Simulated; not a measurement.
AgAu3. A set of calculations on one system.

Space group P6_3/mmc; the calculation finds a residual pressure of about −5 GPa at this fixed cell. The cell comes from a database of computed structures, not from a measurement.

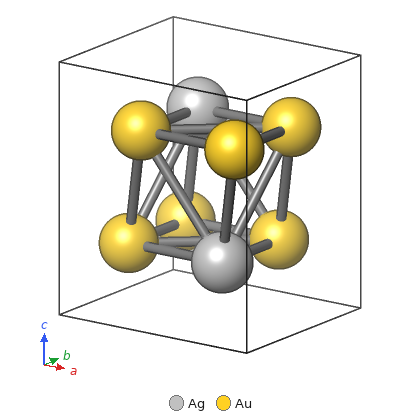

The conventional cell.

```yaml
crystal:
  lattice:
    - [5.77822, 0.00000, 0.00000]
    - [-2.88911, 5.00408, 0.00000]
    - [0.00000, 0.00000, 4.86300]
  atoms:
    - { symbol: Ag, position: [0.66667, 0.33333, 0.25000] }
    - { symbol: Ag, position: [0.33333, 0.66667, 0.75000] }
    - { symbol: Au, position: [0.33453, 0.16727, 0.75000] }
    - { symbol: Au, position: [0.83273, 0.16727, 0.75000] }
    - { symbol: Au, position: [0.83273, 0.66547, 0.75000] }
    - { symbol: Au, position: [0.66547, 0.83273, 0.25000] }
    - { symbol: Au, position: [0.16727, 0.83273, 0.25000] }
    - { symbol: Au, position: [0.16727, 0.33453, 0.25000] }
```

The calculation used an electronic-structure code, DFT PBEsol, scalar-relativistic, plane waves, PAW.

Core electrons are frozen (PAW), so the maps are meaningful between the atoms, not at the nuclei.

Part 1: Bonding charge

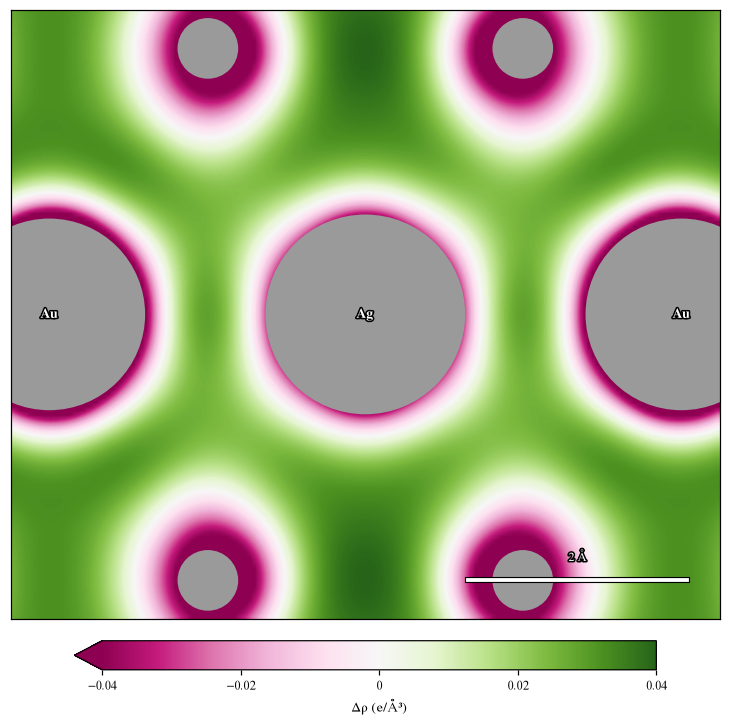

*Bonding charge density, ρ(crystal) − Σ ρ(neutral atoms): a map on the (100) plane of the conventional cell, with grey discs over the atomic cores. Cores are masked to 0.9 Å (Ag) and 0.9 Å (Au).*

**Read the map: where is density gained and where lost?**

Au–Au (2.88 Å): Δρ is +0.04 e/Å³ at the midpoint (this contact isn't in the plane drawn).
- Ag–Au (2.89 Å): Δρ is +0.03 e/Å³ at the midpoint.
- Over the whole cell, outside the masked cores, the largest gain, 0.04 e/Å³, lies 1.4 Å from a gold nucleus, and the largest loss lies at the edge of the masked core of Au.
- The rearranged charge, half the integral of |Δρ|, is about 0.25 e an atom.
- Bader charges: Ag +0.26 and Au −0.09 e. Among metals such charges hang on how the charge between the atoms is shared out.

Part 2: One group of states

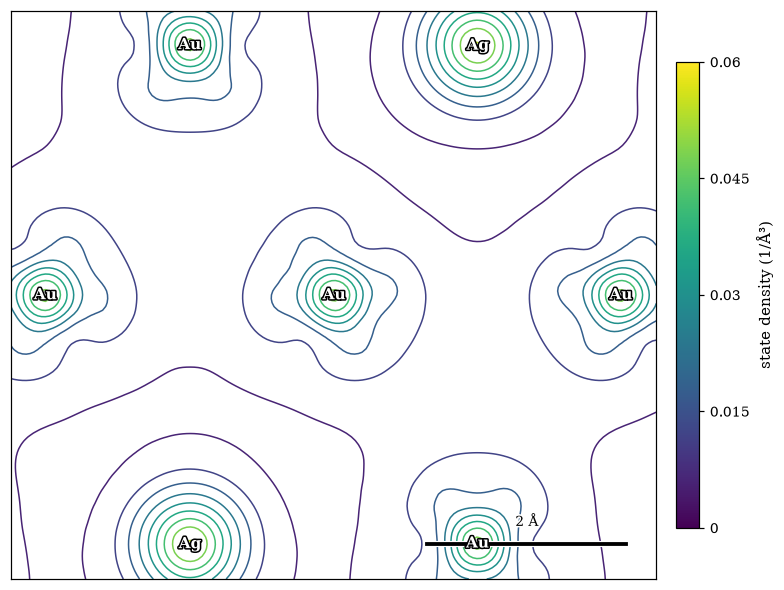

Density of the Kohn–Sham states from −9.1 to −6.1 eV about the Fermi level (the lower third of the occupied valence band), scaled to one electron a cell: a map on the (001) plane of the conventional cell.

**Which atoms and orbitals make up these states?**

Löwdin projections on the PAW files' atomic orbitals give Au 5d (45 %), Au 6s (35 %) and Ag 4d (15 %).
In space (atomic cells sized by Bader volumes) the density divides as Au about 80 % and Ag about 20 %.

Part 3: Moving an atom

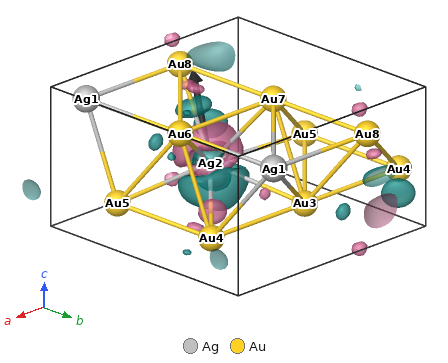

*Ag2 was moved by 0.15 Å roughly along [−1 −1 1] in the axes of the cell drawn (arrow, not to scale). Change of the density less the rigid motion of the neutral atom's own density: teal surfaces at +0.006 and pink ones at −0.006 e/Å³, in the cell of the calculation (origin moved) seen along [111].*

**Describe the electronic response.**

About 0.08 e is rearranged in the cell. Outside the cores the largest gain lies at the edge of the masked core of Ag, and the largest loss lies there too, on other sides.

**What restoring force does the calculation give for this move?**

The force on it changes by 0.75 eV/Å along the move, against it: a stiffness of about 5 eV/Å² for this sublattice shift.

Run times: 82 s (base cell), 58 s (state densities) and 6.5 min (moved atom), on 2 threads of Arm Neoverse N1, with other jobs on the host.
